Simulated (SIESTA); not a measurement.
# Energy of SrNbO₃ along an even scaling of the cell

System: SrNbO₃ (Pm-3m, 5 atoms in the cell).
Method: Kohn-Sham DFT of a periodic cell, PBEsol, PseudoDojo 0.4 standard, converted to PSML, no spin polarisation (SIESTA 5.4.2).

The 7 runs differ only in the geometry, by an even scaling of the cell at fixed fractional positions. The structure derives from a Materials Project entry.

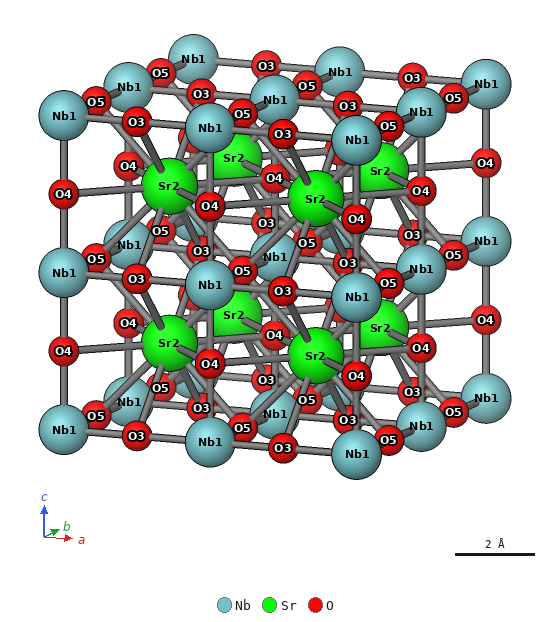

Figure 1. The structure of run 4 (ball-and-stick view of the cell of the calculation, repeated 2 × 2 × 2, seen slightly off an axis; atoms are numbered from 1 in the order of the input). An atom can appear more than once, as a periodic image.

## Input of run 4
```
SystemName                      SrNbO3
SystemLabel                     SrNbO3
NumberOfSpecies                 3
NumberOfAtoms                   5
%block ChemicalSpeciesLabel
  1  41 Nb
  2  38 Sr
  3   8 O
%endblock ChemicalSpeciesLabel

LatticeConstant                 1.0 Ang
%block LatticeVectors
     4.0696897567     0.0000000000     0.0000000000
     0.0000000000     4.0696897567     0.0000000000
     0.0000000000     0.0000000000     4.0696897567
%endblock LatticeVectors
AtomicCoordinatesFormat         Fractional
%block AtomicCoordinatesAndAtomicSpecies
     0.0000000000     0.0000000000     0.0000000000  1  Nb
     0.5000000000     0.5000000000     0.5000000000  2  Sr
     0.5000000000     0.0000000000     0.0000000000  3  O
     0.0000000000     0.0000000000     0.5000000000  3  O
     0.0000000000     0.5000000000     0.0000000000  3  O
%endblock AtomicCoordinatesAndAtomicSpecies

%block kgrid.MonkhorstPack
    7   0   0  0.0
    0   7   0  0.0
    0   0   7  0.0
%endblock kgrid.MonkhorstPack
XC.Functional                   GGA
XC.Authors                      PBEsol
PAO.BasisSize                   DZP
PAO.EnergyShift                 0.003 Ry
Mesh.Cutoff                     800 Ry
OccupationFunction              FD
ElectronicTemperature           0.05 eV
MaxSCFIterations                120
SCF.MustConverge                false
SCF.Mixer.Method                Pulay
SCF.Mixer.Weight                0.25
SCF.Mixer.History               8
SCF.DM.Tolerance                5.0e-05
SCF.H.Tolerance                 1.0e-03 eV
WriteForces                     true
Charge.Mulliken                 end
%block PAO.Basis
  Nb 5
  n=4 0 2
    3.366 0.000
  n=5 0 2
    9.113 0.000
  n=4 1 2
    3.905 0.000
  n=5 1 1
    9.113
  n=4 2 2
    7.312 0.000
  Sr 5
  n=4 0 2
    3.897 0.000
  n=5 0 2
    9.500 0.000
  n=4 1 2
    4.631 0.000
  n=5 1 1
    9.500
  n=4 2 1
    7.000
%endblock PAO.Basis
```

Command:
```bash
siesta < SrNbO3.fdf > SrNbO3.out 2>&1
```

Lattice vectors (Å) and fractional positions of run 4:
```
   4.069690    0.000000    0.000000
   0.000000    4.069690    0.000000
   0.000000    0.000000    4.069690
Nb  0.000000  0.000000  0.000000
Sr  0.500000  0.500000  0.500000
O   0.500000  0.000000  0.000000
O   0.000000  0.000000  0.500000
O   0.000000  0.500000  0.000000
```

Run 6 differs from it as follows:
```diff
-     4.0696897567     0.0000000000     0.0000000000
-     0.0000000000     4.0696897567     0.0000000000
-     0.0000000000     0.0000000000     4.0696897567
+     4.1232444476     0.0000000000     0.0000000000
+     0.0000000000     4.1232444476     0.0000000000
+     0.0000000000     0.0000000000     4.1232444476
```

## Results, with one run withheld

| run | volume per atom (Å³) | free energy per atom, from the lowest run given (meV) | pressure (GPa) |
| --- | --- | --- | --- |
| 1 | 12.672 | 14.91 | 8.80 |
| 2 | 12.942 | 3.89 | 4.38 |
| 3 | 13.211 | 0.00 | 0.31 |
| 4 | 13.481 | 2.52 | −3.22 |
| 5 | 13.750 | 10.74 | −6.54 |
| 6 | 14.020 | ? | ? |
| 7 | 14.290 | 42.53 | −12.07 |

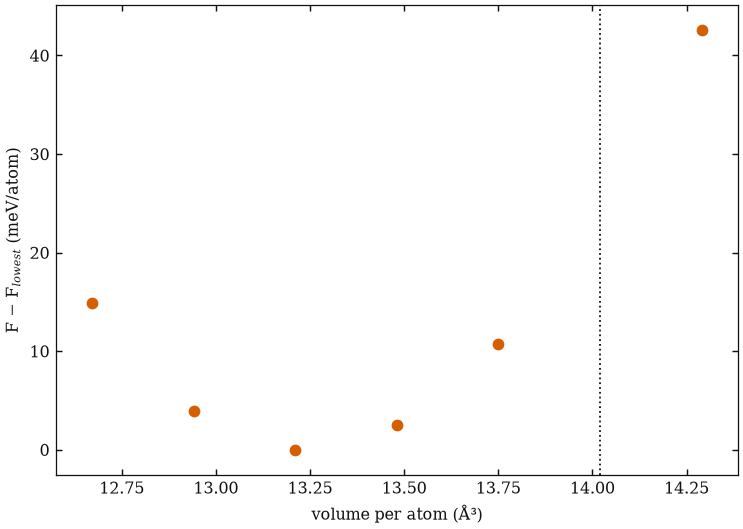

Figure 2. Free energy per atom of the runs given; the dotted line marks run 6.

Fit the runs given and predict run 6.

A cubic polynomial in V^(−2/3) (the Birch–Murnaghan form), fitted to the 6 runs given, misses them by at most 0.02 meV per atom. With x = V^(−2/3) − 0.17749 Å⁻², it reads F = 0.77515 − 1313 x + 5.3787e+05 x² − 2875.3 x³ (meV per atom). At run 6 it gives 24.27 meV per atom, and the run itself gives 24.32. The slope of the fit gives a pressure −dF/dV of −9.47 GPa there, and the run prints −9.50 GPa. The fit has its minimum at 13.237 Å³ per atom, where V d²F/dV² gives 185 GPa: the bulk modulus at this level, since symmetry fixes the shape and the positions.

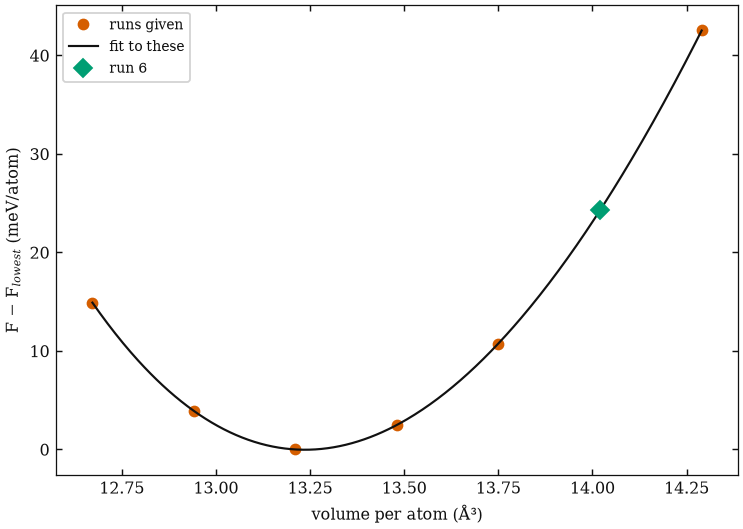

Figure 3. The fit and the withheld run.

## Some lines of the output (run 6)
```
[...]
outcell: Cell volume (Ang**3)        :     70.0999
stepf: Fermi-Dirac step function
siesta: Etot    =     -3963.533340
siesta: FreeEng =     -3963.545176
        iscf     Eharris(eV)        E_KS(eV)     FreeEng(eV)     dDmax    Ef(eV) dHmax(eV)
siesta: E_KS(eV) =            -3976.7623
siesta: E_KS - E_eggbox =     -3976.7623
siesta: Etot    =     -3976.762335
siesta: FreeEng =     -3976.771969
siesta:         Fermi =      -4.852597
siesta: Cell volume =         70.099876 Ang**3
    Orbital volume contribution        =           4.718581 eV
```

Notes: Points of doubt noted for this run: mulliken charges of long orbitals. The cell holds an odd number of electrons but the run has no spin polarisation. With a small basis of atomic orbitals these values can differ much from converged plane-wave results.

Timing: 7 timed runs behind this (PBEsol single point; inputs of 5 atoms) needed 1.9 to 2.3 min of wall time each (median 2.1 min), on one thread of Arm Neoverse V1. The hosts were shared with other jobs, which can slow a run.
